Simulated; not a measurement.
# SnP: a line through a two-coordinate scan, part 2 of 2

One line of a two-coordinate grid on SnP (I4mm, No. 107; 2 atoms in the cell): lattice constant a (and b) is varied, at lattice constant c = 5.952 Å.

DFT PBE, scalar-relativistic, plane waves, PAW. The steps go on from the part before.

### Step 9. The run at (3.924 Å, 5.952 Å)

Input file input.yaml:

```yaml
crystal:
  lattice:
    - [-1.9619, 1.9619, 2.9759]
    - [1.9619, -1.9619, 2.9759]
    - [1.9619, 1.9619, -2.9759]
  atoms:
    - { symbol: Sn, position: [0.998166219, 0.998166219, 0.0] }
    - { symbol: P, position: [0.429833781, 0.429833781, 0.0] }
basis:
  ecutwfc: 420
kpoints:
  mp_grid: { grid: [16, 16, 16] }
hamiltonian:
  xc: pbe
scf:
  occupations: { method: gaussian, width: 0.15 }
output:
  forces: true
  stress: true
  eigenvalues: true
  write_density: true
  write_potential: true
  elf: true
  volumetric_format: npy
```

On the command line:

```console
> dft run input.yaml --threads 1 --pin off --max-ram 2048MiB --backend cpu --events-out ev --progress --plain --runs-dir out
```

Output, shortened:

```text
Warning: RAYON_NUM_THREADS=1 ignored (pool sized by the plan → 1); use --threads N
[...]
Pseudopotentials: kind: paw
Pseudopotential: Sn, paw, valence charge 14, recommended cutoff 420 eV (normal), Sn.paw
Pseudopotential: P, paw, valence charge 5, recommended cutoff 420 eV (normal), P.paw
Functional definition: PBE
[...]
Crystal: 2 atoms, lattice volume = 45.818 Å³
Basis set: ecut = 420 eV, 909 PW (Γ), exchange–correlation on 60×60×60 points (8 copies of the dense FFT grid, shifted against one another)
Bands: 14, of which v1, the nominal top of the filled ones, is band 10 counted from 1 (9 counted from 0)
Symmetry: 8 space group operations
Space group: I4mm (ITA 107), of the structure as read, at distance tolerance 3.6e-5 Å
k-points: 349 of 4096 (time reversal used)
[...]
SCF iter   1: F=—  HF=-6779.915715 eV  |F-HF|=—  |Δ(HF+E_count)|=         —  Δρ=1.58e-3  dr2=1.05e-3  ethr=1.77e-3  ⟨swp⟩=5.7  Hψ=29231  notcnv=0
[...]
SCF iter   6: F=-6779.915115 eV  HF=-6779.915115 eV  |F-HF|=1.15e-8  |Δ(HF+E_count)|=   1.43e-7  Δρ=8.08e-6  dr2=2.22e-8  ethr=5.26e-10  ⟨swp⟩=12.7  Hψ=37712  notcnv=0
[...]
SCF converged after 6 iterations
Free energy (F): -6779.915115 eV
[...]
E sigma→0 (E₀):  -6779.911737 eV
Entropy (-TS):   -0.006757 eV (-3.378 meV/atom)
Fermi energy:    9.351172 eV
[...]
--- Forces (eV/Å), atoms counted from 1 ---
  atom   1  Sn    -0.00000000     0.00000000    -0.35194225
  atom   2  P      0.00000000     0.00000000     0.35192804
[...]
--- Stress (GPa, compression-positive) ---
       -2.558905       0.000000      -0.000000
        0.000000      -2.558905      -0.000000
       -0.000000      -0.000000       3.847530
  P = ⅓ Tr σ = -0.4234 GPa (-4.234 kbar)
--- Band table (eV; the first three rows and the last of 349) ---
  k-point 0: bands = ["-12.1655", "-12.1638", "-12.1560", "-12.1417", "-12.1417", "-3.4426", "7.2084", "8.0562", "8.0562", "8.2252", "13.8933", "13.8933", "13.8969", "14.8379"]
[...]
```

Run time: 25 s. Hardware: 1 thread of Arm Neoverse V2, shared host; peak memory 0.51 GiB.

Axes a, b and c in the maps are those of this run's conventional cell (a, b, c = 3.924, 3.924, 5.952 Å).

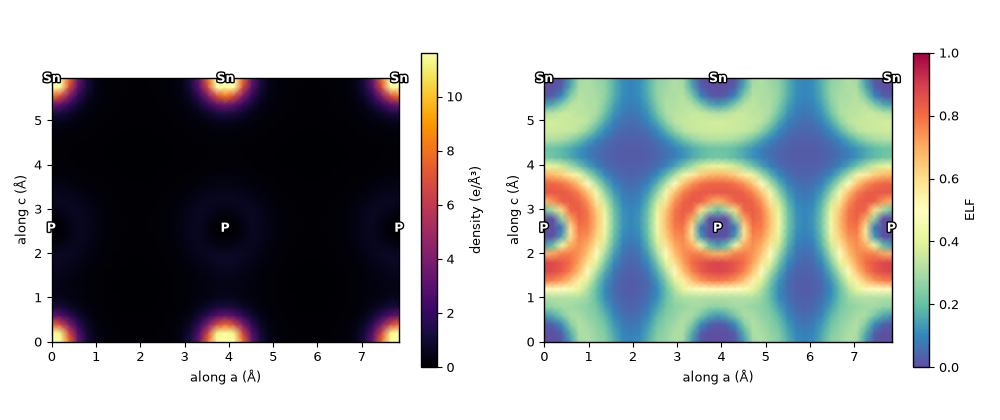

Density (left) and ELF (right) in a lattice plane of the grid's cell (edges 3.92 and 5.95 Å, at 0.000 of the third edge), which holds Sn and P. Only atoms in the plane are labelled; the density scale stops at 11.62 e/Å³. Both are smooth fields of the valence electrons: close to the nuclei they are not physical.

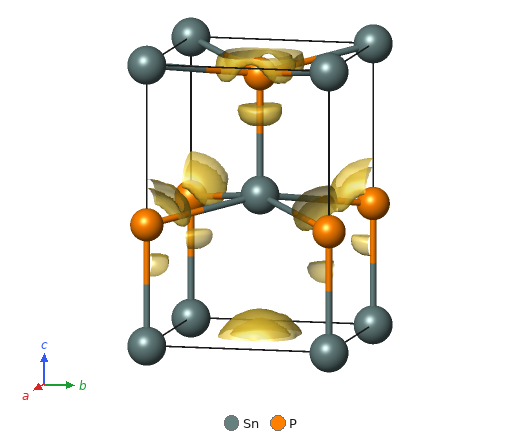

Surface of ELF = 0.83, drawn in one cell.

Outside the cores ELF peaks at 0.89 in the shell around P, 0.8 Å from P.

Energy on the map's scale: 12.4 meV/atom.

### Step 10. The run at (3.982 Å, 5.952 Å)

Changes to input.yaml since step 9:

```diff
@@ -2,5 +2,5 @@
   lattice:
-    - [-1.9619, 1.9619, 2.9759]
-    - [1.9619, -1.9619, 2.9759]
-    - [1.9619, 1.9619, -2.9759]
+    - [-1.9909, 1.9909, 2.9759]
+    - [1.9909, -1.9909, 2.9759]
+    - [1.9909, 1.9909, -2.9759]
   atoms:
@@ -20,5 +20 @@
   eigenvalues: true
-  write_density: true
-  write_potential: true
-  elf: true
-  volumetric_format: npy
```

On the command line:

```console
> dft run input.yaml --threads 1 --pin off --max-ram 2048MiB --backend cpu --events-out ev --progress --plain --runs-dir out
```

Output, shortened:

```text
Warning: RAYON_NUM_THREADS=1 ignored (pool sized by the plan → 1); use --threads N
[...]
Pseudopotentials: kind: paw
Pseudopotential: Sn, paw, valence charge 14, recommended cutoff 420 eV (normal), Sn.paw
Pseudopotential: P, paw, valence charge 5, recommended cutoff 420 eV (normal), P.paw
Functional definition: PBE
[...]
Crystal: 2 atoms, lattice volume = 47.182 Å³
Basis set: ecut = 420 eV, 909 PW (Γ), exchange–correlation on 60×60×60 points (8 copies of the dense FFT grid, shifted against one another)
Bands: 14, of which v1, the nominal top of the filled ones, is band 10 counted from 1 (9 counted from 0)
Symmetry: 8 space group operations
Space group: I4mm (ITA 107), of the structure as read, at distance tolerance 3.6e-5 Å
k-points: 349 of 4096 (time reversal used)
[...]
SCF iter   1: F=—  HF=-6779.883703 eV  |F-HF|=—  |Δ(HF+E_count)|=         —  Δρ=1.43e-3  dr2=1.01e-3  ethr=1.77e-3  ⟨swp⟩=5.8  Hψ=29296  notcnv=0
[...]
SCF iter   6: F=-6779.883003 eV  HF=-6779.883003 eV  |F-HF|=1.20e-8  |Δ(HF+E_count)|=   1.87e-7  Δρ=1.03e-5  dr2=4.82e-8  ethr=5.26e-10  ⟨swp⟩=8.0  Hψ=24464  notcnv=0
[...]
SCF converged after 6 iterations
Free energy (F): -6779.883003 eV
[...]
E sigma→0 (E₀):  -6779.879372 eV
Entropy (-TS):   -0.007261 eV (-3.631 meV/atom)
Fermi energy:    8.895170 eV
[...]
--- Forces (eV/Å), atoms counted from 1 ---
  atom   1  Sn    -0.00000000     0.00000000    -0.39433221
  atom   2  P      0.00000000     0.00000000     0.39431667
[...]
--- Stress (GPa, compression-positive) ---
       -4.889480      -0.000000      -0.000000
       -0.000000      -4.889480       0.000000
       -0.000000      -0.000000       3.302445
  P = ⅓ Tr σ = -2.1588 GPa (-21.588 kbar)
--- Band table (eV; the first three rows and the last of 349) ---
  k-point 0: bands = ["-12.5667", "-12.5643", "-12.5600", "-12.5440", "-12.5440", "-3.6301", "6.5793", "7.7341", "7.7341", "7.7640", "13.3466", "13.3466", "13.6577", "14.5268"]
[...]
```

It took 17 s on 1 thread of Arm Neoverse V2, shared host; peak memory 0.53 GiB.

Energy on the map's scale: 28.5 meV/atom.

### Step 11. What came out

This closing draws on all 2 parts.

| lattice constant a (and b) (Å) | step | energy (meV/atom) | slope (meV/atom per Å) | pressure (GPa) | largest force on an atom (eV/Å) |
| --- | --- | --- | --- | --- | --- |
| 3.750 | 3 | 40.3 | −572 | 7.3 | 0.18 |
| 3.808 | 6 | 16.0 | −275 | 4.2 | 0.25 |
| 3.866 | 8 | 7.5 | −24 | 1.7 | 0.30 |
| 3.924 | 9 | 12.4 | 186 | −0.4 | 0.35 |
| 3.982 | 10 | 28.5 | 362 | −2.2 | 0.39 |

Energies count from the relaxed crystal. Slopes come from the forces (and the stress, where the cell changes), not from differences of energies.

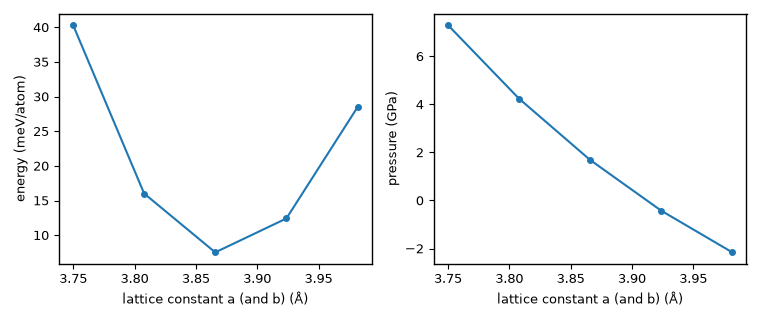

Energy and pressure along the line.

```csv
run,outcome
"step 4, run with max_iter 5 (against step 3)","not converged, 5 SCF cycles"
"step 7, run with dr2_threshold 1.0e-09 (against step 6)",0.0 meV/atom
```

In words: The lowest point of the line is at 3.866 Å, 7.5 meV/atom from the zero. A fit to energies and slopes at the lowest point and its two neighbours puts the minimum at 3.8719 Å, with a curvature of about 3900 meV/atom per Å². The well is lopsided: two grid steps out, the energy rises by 32.8 meV/atom towards smaller values and 20.9 meV/atom towards larger ones. The highest point computed, at 3.750 Å, lies 32.8 meV/atom above the lowest. This is one cut through a surface in two coordinates; the map's lowest point lies off it. With the other coordinates free, the energies away from the reference would be the same or lower.
